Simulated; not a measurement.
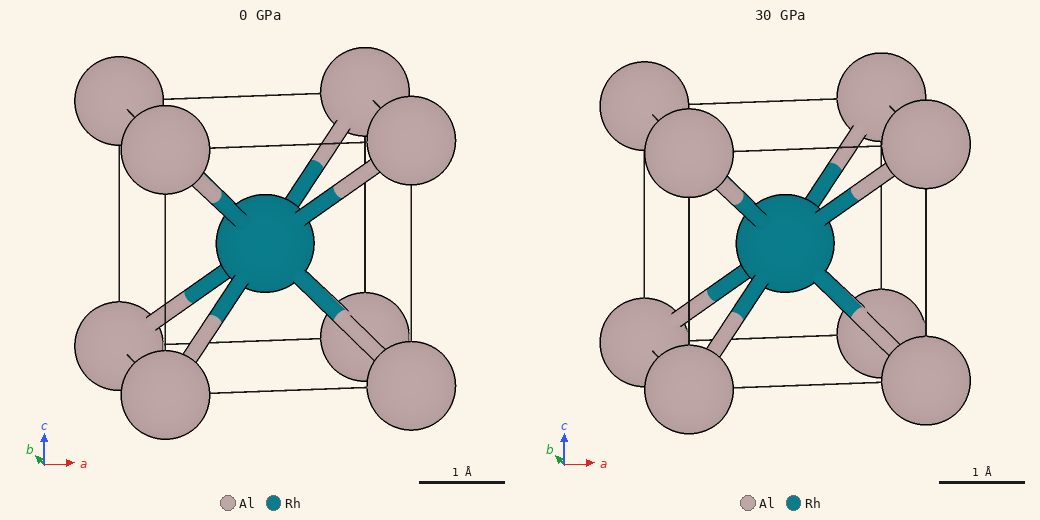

AlRh, caesium chloride (CsCl, B2) type, space group Pm-3m (No. 221), relaxed (cell and atoms) under a series of hydrostatic pressures; the conventional cell is drawn at the lowest and the highest, to one scale (sticks follow a distance rule). The start was a structure listed in the Materials Project. It needn't be the stable form of this composition.

Alike in all runs: unnamed code; functional PBEsol; potentials built-in PAW; cutoff 420 eV; k mesh 9 × 9 × 9 on the run's cell of 2 atoms; occupations fermi-dirac, width 0.05 eV; no spin polarisation; no spin-orbit coupling.

| pressure (GPa) | volume (Å³/atom) | a (Å) |
| --- | --- | --- |
| 0.0 | 13.120 | 2.972 |
| 2.0 | ? | ? |
| 5.0 | 12.830 | 2.950 |
| 10.0 | 12.572 | 2.930 |
| 20.0 | 12.127 | 2.895 |
| 30.0 | 11.753 | 2.865 |

### What equation of state do the given rows imply, and what volume does it predict for the missing row?

The fit gives V0 = 13.12 Å³/atom, B0 = 213 GPa and B0′ = 4.5, which puts the volume at 2.0 GPa at 13.00 Å³/atom. The run gave volume 13.000 Å³/atom; a 2.963 Å.

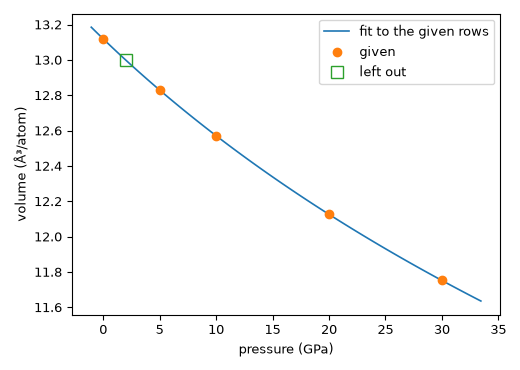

Volume against pressure, with the fit. The structure was kept in its own symmetry, so a change to another phase within this range wouldn't be seen.

Caveat: the plane-wave basis is chosen anew once the cell has moved, so the energies of steps on either side of that aren't comparable.

Time and hardware: 6 timed runs behind this (PBEsol cell relaxation; inputs of 2 atoms) took 2.4 to 3.5 s of wall time each (median 2.9 s), on 2 threads of Arm Neoverse V1. Launch command: `dft run input.yaml --threads 2 --pin off --max-ram 5632MiB --backend cpu --events-out ev --progress --plain --runs-dir out`. The hosts were shared, so the times are rough. The program was a development build.
